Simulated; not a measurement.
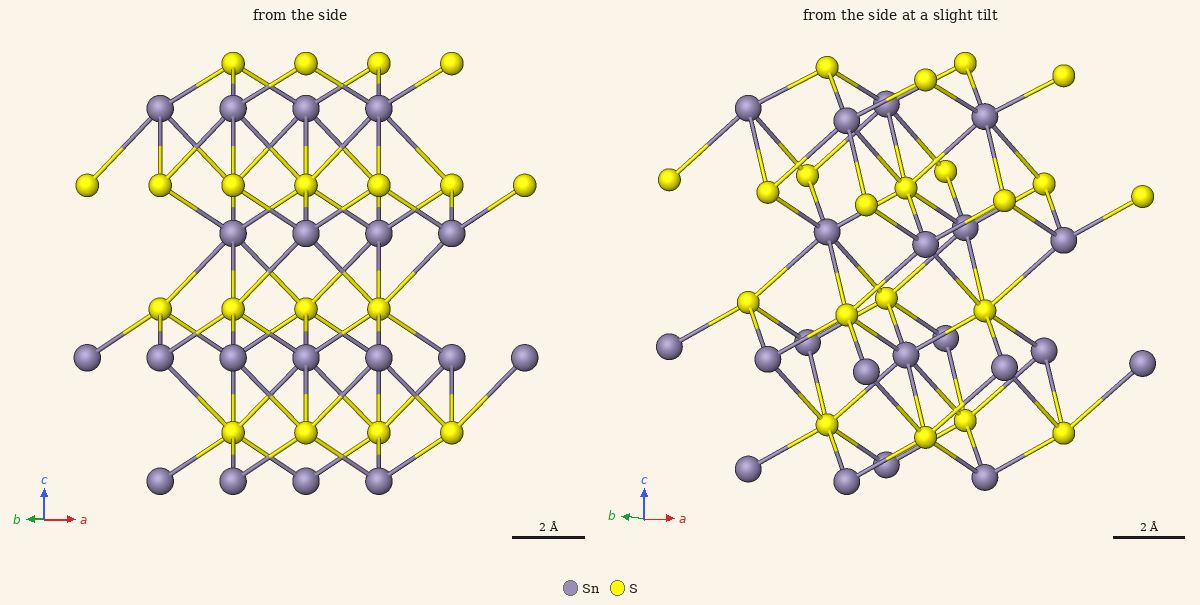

A ball-and-stick picture of a periodic slab, seen from the side and from the side at a slight tilt. The surface normal points up in side views; the vacuum is left out. 2×2 cells are drawn in the plane, with atoms at the edges repeated.

The cell holds 4 Sn, 4 S. The slab was cut from bulk SnS (Fm-3m).

Q: Which species face the vacuum on either side?

A: The top face ends in S, the bottom face in Sn. The faces differ, so the slab can carry a dipole.

Q: How far does the slab extend along the normal?

A: About 12 Å from the lowest to the highest atom.

Q: Name the atomic layers in order from the top face down.

A: Eight planes: S / Sn / S / Sn / S / Sn / S / Sn.

Q: Index the surface.

A: (1 1 1).

Computational set-up: DFT PBEsol, scalar-relativistic, plane waves, PAW, a 420 eV plane-wave basis, the zone sampled with 9×9×1 points, Gaussian smearing of 0.05 eV, no spin polarisation.

Q: What work functions does the calculation give?

A: 5.81 eV at the top and 3.62 eV at the bottom.

The structure comes from a structure based on an entry of the Crystallography Open Database, from which, or from its relaxed cell, a slab was cut. The atoms were relaxed in a fixed cell with DFT PBEsol, scalar-relativistic, plane waves, PAW.

The PBEsol relaxation behind this (8 atoms in its input) took 3.1 min of wall time on one thread of Arm Neoverse V2, with a peak memory of 0.57 GiB. The command was `dft run input.yaml --threads 1 --pin off --max-ram 2560MiB --backend cpu --events-out ev --progress --plain --runs-dir out`. The host was shared, and the program was a development build.
